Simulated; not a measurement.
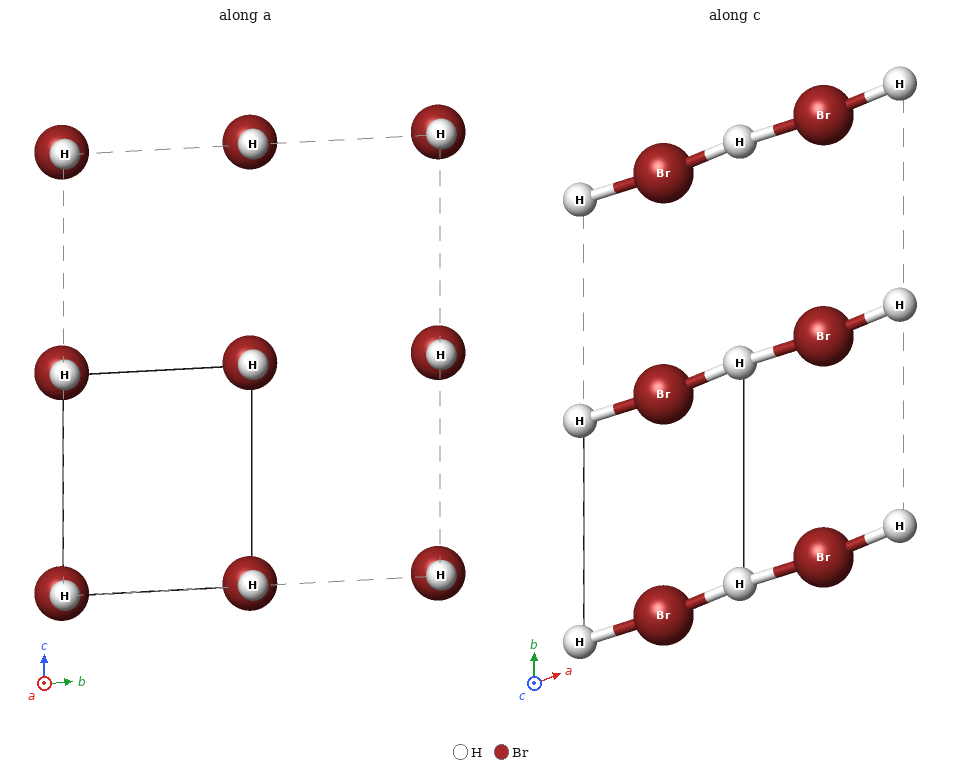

The figure gives a ball-and-stick picture of the atoms, viewed along the a axis and along the c axis. Shown are 2×2×2 repeats of the simulation cell, one of them outlined in solid lines.

The input file of the run:
```yaml
crystal:
  lattice:
    - [3.3006857259, -0.0435320125, 0.1329101429]
    - [1.5979190443, 3.6431355011, 0.1669407886]
    - [1.818944735, 0.0840834658, 4.3662495194]
  atoms:
    - { symbol: H, position: [0.9770148821, 0.0079817448, 0.0024884878] }
    - { symbol: Br, position: [0.4994161179, 0.9905512552, 0.0122365122] }
basis:
  ecutwfc: 420
kpoints:
  mp_grid: { grid: [10, 10, 10] }
hamiltonian:
  xc: pbe
scf:
  occupations: { method: gaussian, width: 0.02 }
output:
  forces: true
  stress: true
  eigenvalues: true
```
Run as:
```sh
dft run input.yaml --threads 1 --pin off --max-ram 1331MiB --backend cpu --events-out ev --progress --plain --runs-dir out
```

The calculation used DFT PBE, scalar-relativistic, plane waves, PAW, with a 420 eV plane-wave basis, k-grid 10×10×10, Gaussian smearing of 0.02 eV, no spin polarisation.

> Is the electronic structure metallic or gapped?

A semiconductor at this level, with a gap of 1.66 eV on the k-mesh (the true edges may lie between mesh points, so the gap can be somewhat smaller).

> Which way would the volume go on relaxing?

The computed pressure is 1.8 GPa (compressed: it would expand). The stress isn't hydrostatic: its largest component is 4.3 GPa in size.

Starting structure: a structure listed in the Materials Project. The cell was then strained or its atoms displaced on purpose. It went into a calculation with the program.

At this level of theory the cell isn't at rest (forces up to 0.9 eV/Å), so its distances can differ from those at equilibrium, the more so the softer the solid.

Timing: the PBE single point behind this (2 atoms in its input) took 21 s of wall time on one thread (processor not recorded). The program was a development build.
